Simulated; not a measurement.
# SnO2: a changed input and its effect

System: SnO2 (P4₂/mnm, 6 atoms in the cell).
Method of the first run: DFT, PBE, plane waves, PAW, no spin polarisation.

The structure derives from a Materials Project entry. Text and figures count atoms from 1; the logs count them from 0 in places.

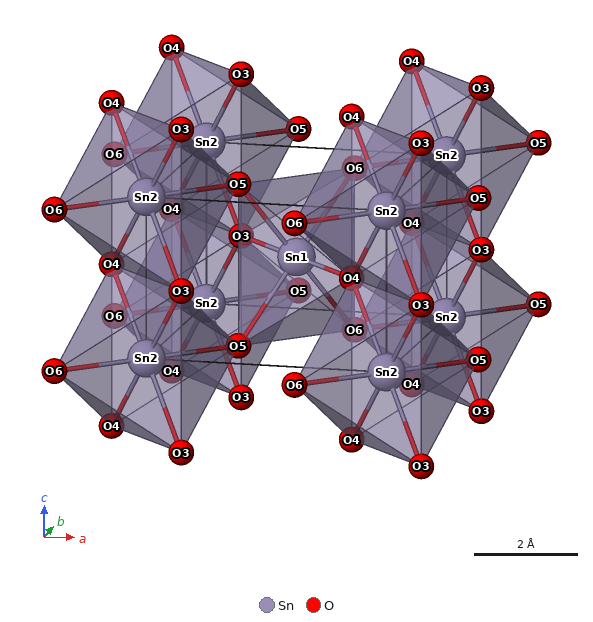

Figure 1. The input geometry (polyhedral view of the cell of the calculation, seen slightly off an axis; polyhedra are completed across the faces of the cell; atoms are numbered from 1 in the order of the input). An atom can appear more than once, as a periodic image.

## The input, the first run
```yaml
crystal:
  lattice:
    - [4.8271899931, 0.0, 0.0]
    - [0.0, 4.8271899931, 0.0]
    - [0.0, 0.0, 3.2381523548]
  atoms:
    - { symbol: Sn, position: [0.5, 0.5, 0.5] }
    - { symbol: Sn, position: [0.0, 0.0, 0.0] }
    - { symbol: O, position: [0.1934234795, 0.8065765205, 0.5] }
    - { symbol: O, position: [0.8065765205, 0.1934234795, 0.5] }
    - { symbol: O, position: [0.3065765205, 0.3065765205, 0.0] }
    - { symbol: O, position: [0.6934234795, 0.6934234795, 0.0] }
basis:
  ecutwfc: "450 eV"
kpoints:
  mp_grid: { grid: [6, 6, 8] }
hamiltonian:
  xc: pbe
scf:
  occupations: { method: gaussian, width: 0.02 }
  mixing: { preconditioner: ldos }
output:
  forces: true
  eigenvalues: true
  stress: true
```

Command:
```bash
dft run input.yaml --threads 8 --pin off --max-ram 16384MiB --backend cpu --events-out ev --progress --plain --runs-dir out
```

Hardware: 8 threads of Arm Neoverse V1, 24 GiB of memory available, shared host.

## Output, shortened to warnings, some set-up lines, iterations and results (the first run)
```
Basis set: ecut = 450 eV, 1623 PW (Γ), exchange–correlation on 72×72×48 points (8 copies of the dense FFT grid, shifted against one another)
Symmetry: 16 space group operations
k-points: 50 of 288
Initial density: superposition of atomic densities (neutral atoms: chi_scale 0, normalization atom), corrected by the library's trained network
[...]
SCF iter   1: F=—  HF=-14317.992446 eV  |F-HF|=—  |Δ(HF+E_count)|=         —  Δρ=1.37e-3  dr2=5.17e-4  ethr=1.77e-3  ⟨swp⟩=6.3  Hψ=7074  notcnv=0  defer=1
SCF iter   2: F=—  HF=-14317.994227 eV  |F-HF|=—  |Δ(HF+E_count)|=   1.78e-3  Δρ=9.25e-4  dr2=5.44e-4  ethr=9.94e-7  ⟨swp⟩=2.4  Hψ=3577  notcnv=0  defer=89
SCF iter   3: F=—  HF=-14317.994148 eV  |F-HF|=—  |Δ(HF+E_count)|=   7.88e-5  Δρ=6.98e-4  dr2=2.74e-4  ethr=9.94e-7  ⟨swp⟩=2.9  Hψ=3371  notcnv=0  defer=89
SCF iter   4: F=—  HF=-14317.994077 eV  |F-HF|=—  |Δ(HF+E_count)|=   7.06e-5  Δρ=2.58e-4  dr2=3.90e-5  ethr=5.27e-7  ⟨swp⟩=2.1  Hψ=2031  notcnv=0  defer=39
SCF iter   5: F=—  HF=-14317.993977 eV  |F-HF|=—  |Δ(HF+E_count)|=   1.00e-4  Δρ=5.12e-5  dr2=1.43e-6  ethr=7.49e-8  ⟨swp⟩=2.0  Hψ=2091  notcnv=0  defer=39
SCF iter   6: F=-14317.993977 eV  HF=-14317.993977 eV  |F-HF|=8.83e-9  |Δ(HF+E_count)|=   3.51e-7  Δρ=5.14e-6  dr2=1.03e-8  ethr=1.92e-10  ⟨swp⟩=6.6  Hψ=7607  notcnv=0
SCF 1 converged in 6 iterations: F = -14317.993977 eV  dr2 = 1.03e-8
SCF converged after 6 iterations
Free energy (F): -14317.993977 eV
Harris-Foulkes:  -14317.993977 eV  (|F-HF|=8.83e-9)
Internal energy: -14317.993977 eV  (E = F + TS)
E sigma→0 (E₀):  -14317.993977 eV
Fermi energy:    9.084949 eV
--- Per-component energies (eV) ---
  E_band       = -154.643328
  E_kinetic    = 1077.562138
  E_local      = -2963.302582  (includes V_loc(G=0)·N_el)
  E_nonlocal   = 134.232784
  E_hartree    = 1523.891781
  E_xc         = -1053.122217
  E_vxc        = -561.498736  (∫ρ·V_xc dr)
  E_paw        = -8928.494160  (= ΣΔE_a)
  E_vpaw       = -889.432498  (= ΣTr[D̂ρ^β])
  E_aug_tail   = 0.008329  (compensation charges beyond the density's cutoff)
  E_ewald      = -4108.770050
  E_smearing   = -0.000000  (= −TS)
  E_closure    = 0.000000  (closes the sum)
  Σ components = -14317.993977   (vs F -14317.993977, Δ=0.00e0)
--- Forces (eV/Å), atoms counted from 1 ---
  atom   1  Sn     0.00000000    -0.00000000    -0.00000000
  atom   2  Sn     0.00000000    -0.00000000    -0.00000000
  atom   3  O     -0.00053455     0.00053455    -0.00000000
  atom   4  O      0.00053455    -0.00053455     0.00000000
  atom   5  O      0.00053455     0.00053455     0.00000000
  atom   6  O     -0.00053455    -0.00053455    -0.00000000
  max |Σ_I F_I| component: 3.47e-18 eV/Å
--- Stress (GPa, compression-positive) ---
        0.037371       0.000000       0.000000
        0.000000       0.037371       0.000000
        0.000000       0.000000       0.016025
  P = ⅓ Tr σ = 0.0303 GPa (0.303 kbar)
```

For the second run the input was changed thus:
```diff
-  ecutwfc: "450 eV"
+  ecutwfc: 420
+  xc_grid: 2
+  band_path: { path: [VBM, CBM], npoints: 2 }
-  mixing: { preconditioner: ldos }
```

What does this change do to the results?

The free energy of the second run is 4.1 meV per atom higher, which comes mainly from the change of cutoff or grids; a solver setting shouldn't move a converged energy. More plane waves can only lower the energy of a fixed Hamiltonian, so the higher cutoff gives the lower value. The number of SCF iterations is the same. The plane waves at Γ go from 1623 to 1495.

## Output, shortened to warnings, some set-up lines, iterations and results (the second run)
```
Basis set: ecut = 420 eV, 1495 PW (Γ), exchange–correlation on 72×72×48 points (8 copies of the dense FFT grid, shifted against one another)
Symmetry: 16 space group operations
k-points: 50 of 288
Initial density: superposition of atomic densities (neutral atoms: chi_scale 0, normalization atom), corrected by the library's trained network
[...]
SCF iter   1: F=—  HF=-14317.967467 eV  |F-HF|=—  |Δ(HF+E_count)|=         —  Δρ=1.29e-3  dr2=5.46e-4  ethr=1.77e-3  ⟨swp⟩=6.3  Hψ=7055  notcnv=0
SCF iter   2: F=—  HF=-14317.969024 eV  |F-HF|=—  |Δ(HF+E_count)|=   1.56e-3  Δρ=6.22e-4  dr2=1.12e-4  ethr=1.05e-6  ⟨swp⟩=2.3  Hψ=3426  notcnv=0  defer=40
SCF iter   3: F=—  HF=-14317.969291 eV  |F-HF|=—  |Δ(HF+E_count)|=   2.68e-4  Δρ=2.54e-4  dr2=3.06e-5  ethr=2.16e-7  ⟨swp⟩=2.9  Hψ=2893  notcnv=0  defer=40
SCF iter   4: F=—  HF=-14317.969274 eV  |F-HF|=—  |Δ(HF+E_count)|=   1.73e-5  Δρ=4.04e-5  dr2=1.03e-6  ethr=5.88e-8  ⟨swp⟩=2.0  Hψ=2162  notcnv=0  defer=40
SCF iter   5: F=-14317.969276 eV  HF=-14317.969276 eV  |F-HF|=1.15e-7  |Δ(HF+E_count)|=   1.75e-6  Δρ=1.28e-5  dr2=7.86e-8  ethr=1.98e-9  ⟨swp⟩=2.2  Hψ=2528  notcnv=0  …
SCF iter   6: F=-14317.969276 eV  HF=-14317.969276 eV  |F-HF|=4.76e-9  |Δ(HF+E_count)|=   1.35e-7  Δρ=3.74e-6  dr2=6.55e-9  ethr=1.51e-10  ⟨swp⟩=6.3  Hψ=6561  notcnv=0
SCF 1 converged in 6 iterations: F = -14317.969276 eV  dr2 = 6.55e-9
NSCF: frozen V_eff on 40 k-points
NSCF: frozen V_eff on 34 k-points
NSCF: frozen V_eff on 5 k-points
NSCF: frozen V_eff on 5 k-points
NSCF: frozen V_eff on 5 k-points
NSCF: frozen V_eff on 5 k-points
NSCF: frozen V_eff on 9 k-points
NSCF: frozen V_eff on 5 k-points
NSCF: frozen V_eff on 3 k-points
SCF converged after 6 iterations
Free energy (F): -14317.969276 eV
Harris-Foulkes:  -14317.969276 eV  (|F-HF|=4.76e-9)
Internal energy: -14317.969276 eV  (E = F + TS)
E sigma→0 (E₀):  -14317.969276 eV
Fermi energy:    9.084026 eV
--- Per-component energies (eV) ---
  E_band       = -154.644836
  E_kinetic    = 1078.003324
  E_local      = -2963.322810  (includes V_loc(G=0)·N_el)
  E_nonlocal   = 133.838506
  E_hartree    = 1523.870834
  E_xc         = -1053.242021
  E_vxc        = -561.657537  (∫ρ·V_xc dr)
  E_paw        = -8928.356922  (= ΣΔE_a)
  E_vpaw       = -889.257751  (= ΣTr[D̂ρ^β])
  E_aug_tail   = 0.009863  (compensation charges beyond the density's cutoff)
  E_ewald      = -4108.770050
  E_smearing   = -0.000000  (= −TS)
  E_closure    = 0.000000  (closes the sum)
  Σ components = -14317.969276   (vs F -14317.969276, Δ=0.00e0)
--- Forces (eV/Å), atoms counted from 1 ---
  atom   1  Sn    -0.00000000    -0.00000000    -0.00000000
  atom   2  Sn     0.00000000    -0.00000000    -0.00000000
  atom   3  O     -0.00005881     0.00005881    -0.00000000
  atom   4  O      0.00005881    -0.00005881     0.00000000
  atom   5  O      0.00005881     0.00005881     0.00000000
  atom   6  O     -0.00005881    -0.00005881    -0.00000000
  max |Σ_I F_I| component: 3.47e-18 eV/Å
--- Stress (GPa, compression-positive) ---
        0.023342       0.000000       0.000000
        0.000000       0.023342       0.000000
        0.000000       0.000000       0.011701
  P = ⅓ Tr σ = 0.0195 GPa (0.195 kbar)
```

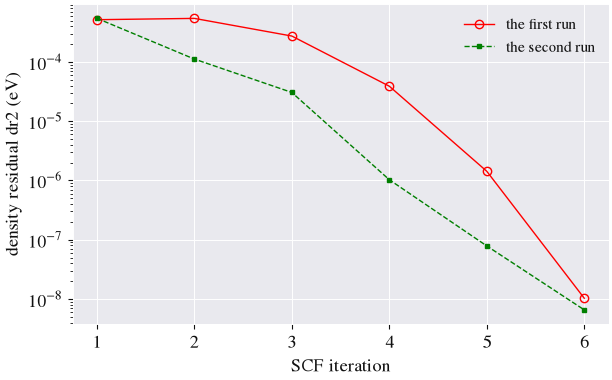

Figure 2. Convergence of the two runs: density residual dr2 against the SCF iteration. The first run takes 6 iterations in all, and the second run takes 6.

## The two runs side by side

| quantity | the first run | the second run |
| --- | --- | --- |
| outcome | converged | converged |
| free energy per atom (eV) | −2386.3323 | −2386.3282 |
| gap on the mesh (eV) | 0.68 | 0.68 |
| pressure (GPa) | 0.03 | 0.02 |
| largest force (eV/Å) | 0.001 | 0.000 |
| SCF iterations | 6 | 6 |
| irreducible k-points | 50 | 50 |
| plane waves at Γ | 1623 | 1495 |
| wall time (shared host) | 1.3 s | 2.4 s |
